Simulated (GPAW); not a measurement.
# Nb (Fm-3m) in GPAW: single point with PBE

Aim: the single point of Nb with PBE.

All numbers are computed with GPAW 26.7.0; they aren't measurements. Logs are shortened: lines on timing, memory, paths and dates and some standing lists are left out, and cuts for length are marked. The log counts tension as positive stress, the text compression.

**1. The crystal as given**

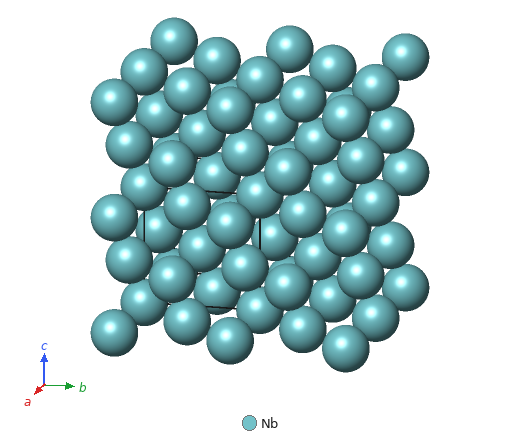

The structure, seen slightly off an axis (niobium teal).

This isn't the form of Nb at room conditions, which is bcc.

**2. Single point, PBE**

Input file run.py:

```python
from ase.dft.bandgap import bandgap
from ase.io import read, write
from ase.units import GPa
from gpaw import GPAW, PW

atoms = read('POSCAR')

calc = GPAW(mode=PW(700),
            xc='PBE',
            kpts={'size': (11, 11, 11), 'gamma': True},
            occupations={'name': 'fermi-dirac', 'width': 0.05},
            nbands=15,
            convergence={'density': 1e-05, 'energy': 1e-05},
            maxiter=100,
            txt='gpaw.txt')
atoms.calc = calc
energy = atoms.get_potential_energy()
forces = atoms.get_forces()
stress = atoms.get_stress()
calc.write('gs.gpw')
write('result.traj', atoms)
print(f'Energy: {energy:.6f} eV')
print('Forces (eV/A):')
print(forces.round(4))
print('Stress (GPa):', (stress / GPa).round(3))
print('Fermi level:', round(calc.get_fermi_level(), 4), 'eV')
print(f'Gap: {bandgap(calc)[0]:.4f} eV, direct: {bandgap(calc, direct=True)[0]:.4f} eV')
```

Input file POSCAR:

```
Nb
1.0
    0.0000000000      2.1150000000      2.1150000000
    2.1150000000      0.0000000000      2.1150000000
    2.1150000000      2.1150000000      0.0000000000
Nb
1
Direct
    0.0000000000      0.0000000000      0.0000000000
```

Potentials or basis: GPAW PAW data sets (gpaw-data 1.2.1), pw.

Launch:

```console
$ OMP_NUM_THREADS=1 python run.py
```

gpaw.txt:

```text
__  _  _
 | _ |_)|_||  |
 |__||  | ||/\| - 26.7.0

Input parameters:
  mode=PW(ecut=700.0),
  convergence={'density': 1e-05, 'energy': 1e-05},
  kpts=MonkhorstPack(size=(11, 11, 11), gamma=True),
  maxiter=100,
  nbands=15,
  occupations=Occupations(name='fermi-dirac', width=0.05),
  xc=XC(name='PBE')

Diagonalizing LCAO Hamiltonian
Converting LCAO to pw mode

       Nb

Atoms  # Å, Bohr magnetons
|   | symbol |        x |        y |        z |    initial magnetic moments |
|---|--------|----------|----------|----------|-----------------------------|
| 0 |     Nb | 0.000000 | 0.000000 | 0.000000 | ( 0.0000,  0.0000,  0.0000) |

Unit cell  # Å
| periodic |        x |        y |        z |  lengths |    angles |
|----------|----------|----------|----------|----------|-----------|
|      yes | 0.000000 | 2.115000 | 2.115000 | 2.991062 | 60.000000 |
|      yes | 2.115000 | 0.000000 | 2.115000 | 2.991062 | 60.000000 |
|      yes | 2.115000 | 2.115000 | 0.000000 | 2.991062 | 60.000000 |

Number of symmetries: 48
Symmetry operations  # r_c * U_cc + t_c -> r_c
|    | kind |            matrix            |
|----|------|------------------------------|
|  0 |  σ   |  1, 0, 0,  1, 0,-1,  1,-1, 0 |
|  1 |  C2  |  1, 0, 0,  1,-1, 0,  1, 0,-1 |
|  2 |  E   |  1, 0, 0,  0, 1, 0,  0, 0, 1 |
|  3 |  σ   |  1, 0, 0,  0, 0, 1,  0, 1, 0 |
|  4 |  C4  |  1, 0,-1,  1, 0, 0,  1,-1, 0 |
|  5 |  S6  |  1, 0,-1,  1,-1, 0,  1, 0, 0 |
|  6 |  σ   |  1, 0,-1,  0, 1,-1,  0, 0,-1 |
|  7 |  C3  |  1, 0,-1,  0, 0,-1,  0, 1,-1 |
|  8 |  S6  |  1,-1, 0,  1, 0, 0,  1, 0,-1 |
|  9 |  C4  |  1,-1, 0,  1, 0,-1,  1, 0, 0 |
| 10 |  C3  |  1,-1, 0,  0,-1, 1,  0,-1, 0 |
| 11 |  σ   |  1,-1, 0,  0,-1, 0,  0,-1, 1 |
| 12 |  σ   |  0, 1, 0,  1, 0, 0,  0, 0, 1 |
| 13 |  C4  |  0, 1, 0,  0, 1,-1, -1, 1, 0 |
| 14 |  C3  |  0, 1, 0,  0, 0, 1,  1, 0, 0 |
| 15 |  S6  |  0, 1, 0, -1, 1, 0,  0, 1,-1 |
| 16 |  C2  |  0, 1,-1,  1, 0,-1,  0, 0,-1 |
| 17 |  σ   |  0, 1,-1,  0, 1, 0, -1, 1, 0 |
| 18 |  S4  |  0, 1,-1,  0, 0,-1,  1, 0,-1 |
| 19 |  C4  |  0, 1,-1, -1, 1, 0,  0, 1, 0 |
| 20 |  C3  |  0, 0, 1,  1, 0, 0,  0, 1, 0 |
| 21 |  σ   |  0, 0, 1,  0, 1, 0,  1, 0, 0 |
| 22 |  S6  |  0, 0, 1,  0,-1, 1, -1, 0, 1 |
| 23 |  C4  |  0, 0, 1, -1, 0, 1,  0,-1, 1 |
| 24 |  S4  |  0, 0,-1,  1, 0,-1,  0, 1,-1 |
| 25 |  C3  |  0, 0,-1,  0, 1,-1,  1, 0,-1 |
| 26 |  C2  |  0, 0,-1,  0,-1, 0, -1, 0, 0 |
| 27 |  S6  |  0, 0,-1, -1, 0, 0,  0,-1, 0 |
| 28 |  S4  |  0,-1, 1,  1,-1, 0,  0,-1, 0 |
| 29 |  C4  |  0,-1, 1,  0, 0, 1, -1, 0, 1 |
| 30 |  C2  |  0,-1, 1,  0,-1, 0,  1,-1, 0 |
| 31 |  σ   |  0,-1, 1, -1, 0, 1,  0, 0, 1 |
| 32 |  C3  |  0,-1, 0,  1,-1, 0,  0,-1, 1 |
| 33 |  S6  |  0,-1, 0,  0, 0,-1, -1, 0, 0 |
| 34 |  S4  |  0,-1, 0,  0,-1, 1,  1,-1, 0 |
| 35 |  C2  |  0,-1, 0, -1, 0, 0,  0, 0,-1 |
| 36 |  C2  | -1, 1, 0,  0, 1, 0,  0, 1,-1 |
| 37 |  S6  | -1, 1, 0,  0, 1,-1,  0, 1, 0 |
| 38 |  S4  | -1, 1, 0, -1, 0, 1, -1, 0, 0 |
| 39 |  C3  | -1, 1, 0, -1, 0, 0, -1, 0, 1 |
| 40 |  S6  | -1, 0, 1,  0, 0, 1,  0,-1, 1 |
| 41 |  C2  | -1, 0, 1,  0,-1, 1,  0, 0, 1 |
| 42 |  C3  | -1, 0, 1, -1, 1, 0, -1, 0, 0 |
| 43 |  S4  | -1, 0, 1, -1, 0, 0, -1, 1, 0 |
| 44 |  C2  | -1, 0, 0,  0, 0,-1,  0,-1, 0 |
| 45 |  i   | -1, 0, 0,  0,-1, 0,  0, 0,-1 |
| 46 |  σ   | -1, 0, 0, -1, 1, 0, -1, 0, 1 |
| 47 |  C2  | -1, 0, 0, -1, 0, 1, -1, 1, 0 |

BZ-sampling:
  Number of BZ points: 1331
  Number of IBZ points: 56

  Monkhorst-Pack size: [11, 11, 11]
  Monkhorst-Pack shift: [0, 0, 0]

K-points  # in reciprocal-cell coordinates
|     |                                coordinates |     weight |
|-----|--------------------------------------------|------------|
|   0 | (  0.00000000,   0.00000000,   0.00000000) | 0.00075131 |
|   1 | (  0.09090909,   0.09090909,   0.00000000) | 0.00450789 |
|   2 | (  0.09090909,   0.09090909,   0.09090909) | 0.00601052 |
|   3 | (  0.18181818,   0.09090909,   0.09090909) | 0.00901578 |
|   4 | (  0.18181818,   0.18181818,   0.00000000) | 0.00450789 |
|   5 | (  0.18181818,   0.18181818,   0.09090909) | 0.01803156 |
|   6 | (  0.18181818,   0.18181818,   0.18181818) | 0.00601052 |
|   7 | (  0.27272727,   0.18181818,   0.09090909) | 0.01803156 |
|   8 | (  0.27272727,   0.18181818,   0.18181818) | 0.01803156 |
|   9 | (  0.27272727,   0.27272727,   0.00000000) | 0.00450789 |
| ... |                                            |            |
|  55 | (  0.45454545,   0.45454545,   0.45454545) | 0.00601052 |

Plane wave coefficients: 821
Cutoff: 700.0 eV

Spin-components: 1 (collinear spins)
Bands:           15
Projectors:      6
Spin-degeneracy: 2
Datatype:        complex128

Parallelization:
  kpt:    1
  domain: 1
  band:   1

Density:
  Valence electrons: 13.0
  Components: 1
  Grid points: [20 20 20]
  Charge: 0.0  # |e|

Potential:
  Grid points: [20 20 20]

species:
  Nb:
    name:    Niobium
    Z:       41.0
    valence: 13
    core:    28
    charge:  0.0  # [|e|]
    compensation charges:
      type: gauss
      rc: 0.40  # [Å]
      lmax: 2
    cutoffs:
      filter: 2.35  # [Å]
      core: 1.51  # [Å]
    projectors
    | kind |    occ | energy [eV] | rcut [Å] |
    |------|--------|-------------|----------|
    |   4s |  2.000 |     -58.361 |    1.323 |
    |   5s |  1.000 |      -3.980 |    1.323 |
    |   4p |  6.000 |     -34.526 |    1.323 |
    |   5p |  0.000 |      -1.111 |    1.323 |
    |   4d |  4.000 |      -3.041 |    1.244 |
    |    d |        |      24.171 |    1.244 |

    Using partial waves for Nb as LCAO basis

Reference energy: -103906.147789  # eV

eigensolver:
  PPCG
  Converge bands: occupied
  niter=2

density mixing:
  MSR1-Mixer
  Pratt-step length: 0.05
  Maximum mixing coefficient: 0.75
  Old densities: 10
  SVD Regularization: 0.005
  Good broyden scale: 1.0
  Trust region scale: 1.0
  Backstep threshold: 4.0
  History deletion threshold: 6.0
  Fourier metric: weight=20.0, sigma=0.015

occupation numbers:
  Fermi-Dirac:
    width: 0.0500  # eV

poisson solver:
  ecut: 5600.0  # eV

xc functional:
  name: PBE with 2 nearest neighbor stencil

convergence criteria:
- Maximum integral of absolute [dens]ity change: 1e-05 electrons / valence electron
- Maximum [total energy] change in last 3 cyles: 1e-05 eV / valence electron
- Maximum integral of absolute [eigenst]ate change: 4e-08 eV^2 / valence electron
maximum number of iterations: 100

SCF iterations
|iter     | |      energy | eigst |  dens |
|---------|-|-------------|-------|-------|
|iter:   1| |  -10.683938 | +0.03 |       |
|iter:   2| |  -10.571566 | -2.59 | -0.99 |
|iter:   3| |  -10.032173 | -1.51 | -1.03 |
|iter:   4| |  -10.031484 | -3.05 | -1.78 |
|iter:   5| |  -10.032005 | -4.22 | -2.14 |
|iter:   6| |  -10.032010 | -6.03 | -3.55 |
|iter:   7| |  -10.032011c| -7.04 | -3.97 |
|iter:   8| |  -10.032011c| -8.54c| -5.37c|

Converged in 8 steps
Energy contributions relative to reference atoms: (reference = -103906.147789)

Energy contributions:
  Kinetic:          -2.372350
  Coulomb:          -2.572638
  Zero:             -0.039020
  External:          0.000000
  Xc:               -5.042060
  Entropy:          -0.011886
  Spinorbit:         0.000000
  ----------------------------
  Free energy:     -10.037954
  Extrapolated:    -10.032011

dipole moment: (-15.483481, -15.483481, -15.483481)  # |e|*Ang

Fermi level: 11.037
Eigenvalues  # (at kpt = [0.000, 0.000, 0.000])
| band index |      eig [eV] | occ [0-2] |
|------------|---------------|-----------|
|          0 |       -43.778 |     2.000 |
|          1 |       -19.234 |     2.000 |
|          2 |       -19.234 |     2.000 |
|          3 |       -19.234 |     2.000 |
|          4 |         4.852 |     2.000 |
|          5 |        11.128 |     0.279 |
|          6 |        11.128 |     0.279 |
|          7 |        11.128 |     0.279 |
|          8 |        13.683 |     0.000 |
|          9 |        13.683 |     0.000 |
|         10 |        22.968 |     0.000 |
|         11 |        27.806 |     0.000 |
|         12 |        27.806 |     0.000 |
|        ... |               |           |
|         14 |        31.948 |     0.000 |

No gap
No difference between direct/indirect transitions

Forces  # eV/Ang
|       x |        y |        z |
|---------|----------|----------|
| 0.00000 | -0.00000 | -0.00000 |  # Nb   0

Stress tensor  # eV/Ang^3
|         x |         y |         z |
|-----------|-----------|-----------|
|  0.015512 |  0.000000 | -0.000000 |
|  0.000000 |  0.015512 | -0.000000 |
| -0.000000 | -0.000000 |  0.015512 |

# Writing to gs.gpw (mode='')
```

Run time: 9 s. Hardware: 1 thread of Arm Neoverse V2, shared host; peak memory 0.15 GiB.

What came out:

* Free energy: -10.0380 eV
* Pressure: -2.5 GPa
* Band gap on the k mesh: none (metal or under the smearing width)
